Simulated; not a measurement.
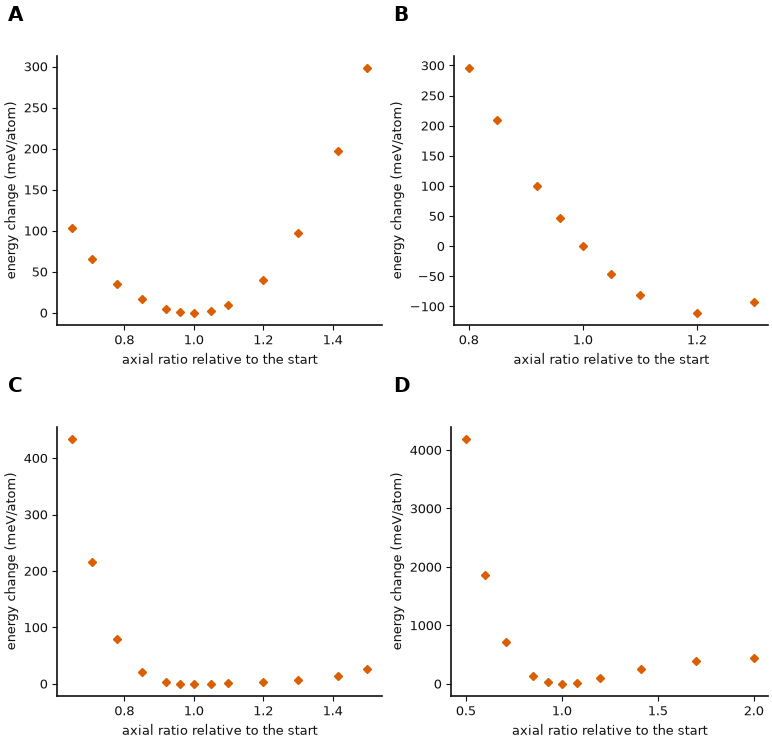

Each panel shows the energy change against relative axial ratio for one of these solids: BePd, Pm-3m (No. 221), 11.1 Å³/atom, path trigonal; CdS, F-43m (No. 216), 24.6 Å³/atom, path tetragonal; ScF₃, R32 (No. 155), 16.3 Å³/atom, path axial; ZnAg, Pm-3m (No. 221), 15.7 Å³/atom, path tetragonal.

Method: deformation of a crystal at fixed volume, lengths along the axis scaled against those across it, fractional coordinates fixed, by plane-wave density functional theory with PAW datasets, free energies less that of the undisturbed cell, pressure positive in compression; scalar-relativistic. Level: r2SCAN, no spin polarisation.

**Which panel belongs to which solid?**

A is CdS (energy change from 0 meV/atom to 298 meV/atom); B is ScF₃ (energy change from −111 meV/atom to 296 meV/atom); C is ZnAg (energy change from 0 meV/atom to 434 meV/atom); D is BePd (energy change from 0 meV/atom to 4189 meV/atom).

For BePd, limits of the calculation: atoms far too close at some points of the scan; reference crystal is not relaxed.

For CdS, limits of the calculation: gap closes along the scan on a mesh chosen for the insulator; reference crystal is not relaxed.

For ScF₃, limits of the calculation: reference crystal is not relaxed; the atomic fractions, and in a volume scan the shape, are frozen while scaling, which makes layered, chain and framework solids too stiff.

For ZnAg, limits of the calculation: reference crystal is not relaxed.

Timing: 46 of the runs behind this (r2SCAN single point; inputs of 2 to 4 atoms) needed 5.5 to 41 s of wall time each (median 19 s), on one thread of Arm Neoverse V1 or Arm Neoverse V2. Launch command: `dft run input.yaml --threads 1 --pin off --max-ram 2560MiB --backend cpu --events-out ev --progress --plain --runs-dir out`. The hosts were shared, so the times are rough. The program was a development build.
